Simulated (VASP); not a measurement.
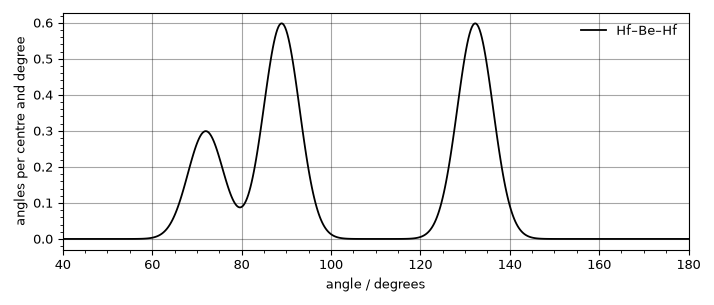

Bond-angle distributions computed from the structure of HfBe2; each angle is a Gaussian of σ = 4.0°. Bonds counted: Be–Hf up to 3.02 Å. It is based on a cell listed in the Materials Project, as set up for an electronic-structure calculation.

**Give the groups of angles for each curve.**

Hf–Be–Hf: 72° (3 per centre); 89° (6 per centre); 132° (6 per centre)

The structure has space group P6/mmm (No. 191); other forms of this composition would give other results.

The PBE single point behind this (3 atoms in its input) needed 14 s on one MPI rank of Intel Xeon Platinum 8559C (Emerald Rapids). Command: `mpirun -np 1 vasp_std > vasp.out`. The host was shared, so the time is rough.
